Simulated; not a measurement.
A periodic structure is given below.

```cif
data_structure
_symmetry_space_group_name_H-M 'P 1'
_symmetry_Int_Tables_number 1
_cell_length_a 3.1116
_cell_length_b 3.1116
_cell_length_c 18.6666
_cell_angle_alpha 90.000
_cell_angle_beta 90.000
_cell_angle_gamma 120.000
_cell_volume 156.52
loop_
_atom_site_label
_atom_site_type_symbol
_atom_site_fract_x
_atom_site_fract_y
_atom_site_fract_z
_atom_site_occupancy
Mo1 Mo 0.00000 0.00000 0.00024 1
S1 S 0.33333 0.66667 0.24953 1
S2 S 0.66667 0.33333 0.08424 1
Mo2 Mo 0.66667 0.33333 0.33357 1
S3 S 0.00000 0.00000 0.58286 1
S4 S 0.33333 0.66667 0.41757 1
Mo3 Mo 0.33333 0.66667 0.66690 1
S5 S 0.66667 0.33333 0.91619 1
S6 S 0.00000 0.00000 0.75090 1
```

### Interpret the file: composition, symmetry and coordination.

The stoichiometry is MoS$_{2}$. It belongs to space group R3m (No. 160) and has a rhombohedral (trigonal R) lattice. With Z = 3, the cell contains 3 Mo, 6 S. The polyhedra are MoS6 trigonal prisms; they share edges. Around each Mo lie six S in a trigonal prismatic arrangement at 2.38 Å. Each S atom is coordinated by three Mo in a trigonal pyramidal arrangement at 2.38 Å. Some metal-metal contacts may not be counted. The contacts within bonding distance build MoS2 layers parallel to (001).

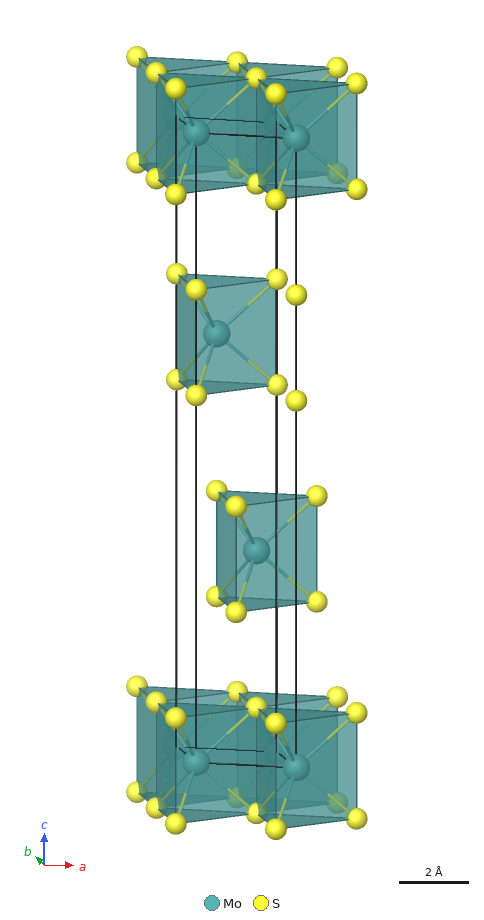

View slightly off an axis, drawn as a polyhedral model. The frame is the conventional unit cell; atoms at its boundary are shown with their periodic copies. Some neighbours outside the box are added. Colours: molybdenum teal, sulfur yellow.

The structure was taken from a structure listed in the Materials Project. Later steps of the study changed the cell or its atoms. The program was used for an electronic-structure calculation on it.

The run behind this (9 atoms in its input, 3 SCF iterations) needed 97 s of wall time on one thread of Arm Neoverse V2, with a peak memory of 0.47 GiB. The command was `dft run input.yaml --threads 1 --pin off --max-ram 2560MiB --backend cpu --events-out ev --progress --plain --runs-dir out`. The host was shared, and the program was a development build.
